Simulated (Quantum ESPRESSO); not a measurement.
**Energy of SmAs along an even scaling of the cell**

System: SmAs (2 atoms in the cell).
Method: Kohn-Sham DFT of a periodic cell, rev-vdW-DF2, SSSP 1.3 efficiency PBE, spin-polarised (Quantum ESPRESSO 7.5).

The 7 runs differ only in the geometry, by an even scaling of the cell at fixed fractional positions. The structure derives from an entry of the Crystallography Open Database.

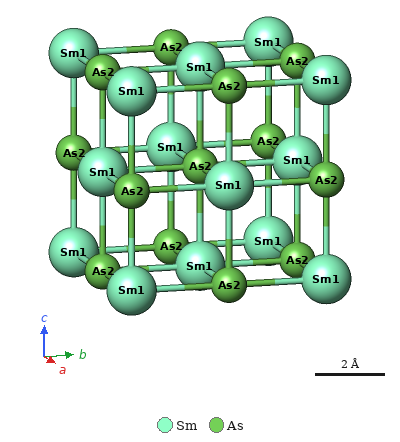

Figure 1. The structure of run 4 (ball-and-stick view of the cell 4 times as large as that of the calculation, set on its symmetry axes, seen slightly off an axis; atoms are numbered from 1 in the order of the input).

**Input of run 4**
```
&CONTROL
  calculation = 'scf'
  prefix = 'pwscf'
  outdir = './tmp'
  pseudo_dir = './pseudo'
  tprnfor = .true.
  tstress = .true.
  disk_io = 'nowf'
/
&SYSTEM
  ibrav = 0
  nat = 2
  ntyp = 2
  ecutwfc = 55
  ecutrho = 440
  nbnd = 20
  input_dft = 'vdw-df2-b86r'
  occupations = 'smearing'
  smearing = 'fd'
  degauss = 0.00367493
  nspin = 2
  starting_magnetization(1) = 0.3125
  starting_magnetization(2) = 0
/
&ELECTRONS
  conv_thr = 4d-10
  electron_maxstep = 120
  mixing_beta = 0.3
/
ATOMIC_SPECIES
Sm   150.3600 Sm.paw.z_16.atompaw.wentzcovitch.v1.2.upf
As    74.9216 As.pbe-n-rrkjus_psl.0.2.UPF
CELL_PARAMETERS angstrom
   0.0000000000    2.9605000000    2.9605000000
   2.9605000000    0.0000000000    2.9605000000
   2.9605000000    2.9605000000    0.0000000000
ATOMIC_POSITIONS crystal
Sm     0.0000000000    0.0000000000    0.0000000000
As     0.5000000000    0.5000000000    0.5000000000
K_POINTS automatic
6 6 6 0 0 0
```

Command:
```bash
OMP_NUM_THREADS=1 pw.x -in pw.in > pw.out
```

Lattice vectors (Å) and fractional positions of run 4:
```
   0.000000    2.960500    2.960500
   2.960500    0.000000    2.960500
   2.960500    2.960500    0.000000
Sm  0.000000  0.000000  0.000000
As  0.500000  0.500000  0.500000
```

Run 6 differs from it as follows:
```diff
-   0.0000000000    2.9605000000    2.9605000000
-   2.9605000000    0.0000000000    2.9605000000
-   2.9605000000    2.9605000000    0.0000000000
+   0.0000000000    2.9994584150    2.9994584150
+   2.9994584150    0.0000000000    2.9994584150
+   2.9994584150    2.9994584150    0.0000000000
```

**Results, with one run withheld**

```tsv
run	volume per atom (Å³)	free energy per atom, from the lowest run given (meV)	pressure (GPa)
1	24.391	46.95	6.70
2	24.910	27.90	5.05
3	25.429	14.03	3.53
4	25.947	4.87	2.15
5	26.466	0.00	0.89
6	26.985	?	?
7	27.504	1.49	−1.27
```

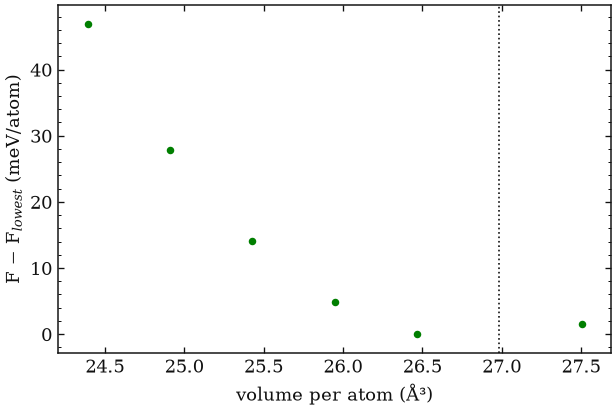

Figure 2. Free energy per atom of the runs given; the dotted line marks run 6.

Fit the runs given and predict run 6.

A cubic polynomial in V^(−2/3) (the Birch–Murnaghan form), fitted to the 6 runs given, misses them by at most 0.01 meV per atom. With x = V^(−2/3) − 0.11471 Å⁻², it reads F = 8.0142 + 5644 x + 8.7191e+05 x² − 1.6084e+05 x³ (meV per atom). At run 6 it gives −1.02 meV per atom, and the run itself gives −1.00. The slope of the fit gives a pressure −dF/dV of −0.25 GPa there, and the run prints −0.25 GPa. The fit has its minimum at 26.867 Å³ per atom, where V d²F/dV² gives 57.5 GPa: the bulk modulus at this level, since symmetry fixes the shape and the positions.

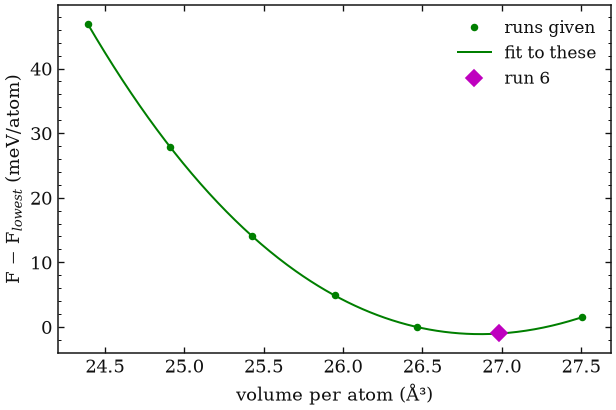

Figure 3. The fit and the withheld run.

**Some lines of the output (run 6)**
```
[...]
     total energy              =    -619.70075450 Ry
     total energy              =    -619.70112644 Ry
     total energy              =    -619.70111142 Ry
     total energy              =    -619.70109784 Ry
     total energy              =    -619.70112360 Ry
     total energy              =    -619.70112129 Ry
     total energy              =    -619.70112245 Ry
     total energy              =    -619.70112321 Ry
     total energy              =    -619.70112319 Ry
     the Fermi energy is     9.0939 ev
!    total energy              =    -619.70112322 Ry
     The total energy is F=E-TS. E is the sum of the following terms:
     Computing stress (Cartesian axis) and pressure
          total   stress  (Ry/bohr**3)                   (kbar)     P=       -2.48
```

Notes: Further notes kept with the run: potentials made for another functional. Points of doubt noted for this run: coarse mesh; potentials made for another functional.

Timing: 7 timed runs behind this (rev-vdW-DF2 single point; inputs of 2 atoms) needed 2.7 to 2.9 min of wall time each (median 2.8 min), on one thread of Arm Neoverse V2. The hosts were shared, so the times are rough.
